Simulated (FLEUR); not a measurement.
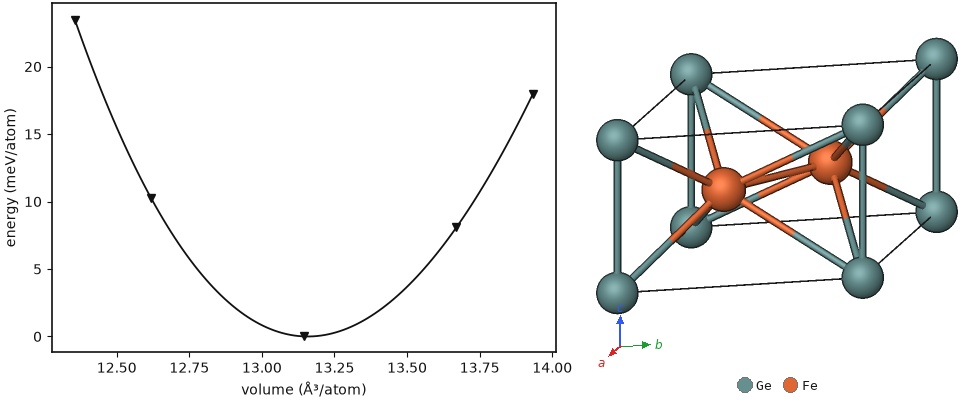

Plotted: energy against volume for Fe₂Ge, space group P6/mmm (No. 191). The conventional cell is drawn beside the plot.

Starting cell:
```
CELL_PARAMETERS angstrom
4.16363 0.00000 0.00000
-2.08182 3.60581 0.00000
0.00000 0.00000 2.62647
ATOMIC_POSITIONS crystal
Ge 0.00000 0.00000 0.00000
Fe 0.33333 0.66667 0.50000
Fe 0.66667 0.33333 0.50000
```

How it was computed, with FLEUR MaX-R8.1 (later development tree): all-electron LAPW DFT, collinear spins; energies at scaled volumes of the given cell, shape and fractions fixed, counted from the fit's minimum, third-order Birch-Murnaghan fit. Level: r2SCAN, collinear spin.

k mesh 7×7×10; occupations Fermi–Dirac; smearing width 0.05 eV; potentials all electron; program settings basis FLAPW, kmax 4.8 1/bohr.

**What equilibrium volume and bulk modulus follow from the curve?**

A third-order Birch–Murnaghan fit gives V0 = 13.16 Å³/atom, B0 = 139 GPa and B′ = 4.0.

Keep in mind: the atomic fractions, and in a volume scan the shape, are frozen while scaling, which makes layered, chain and framework solids too stiff.
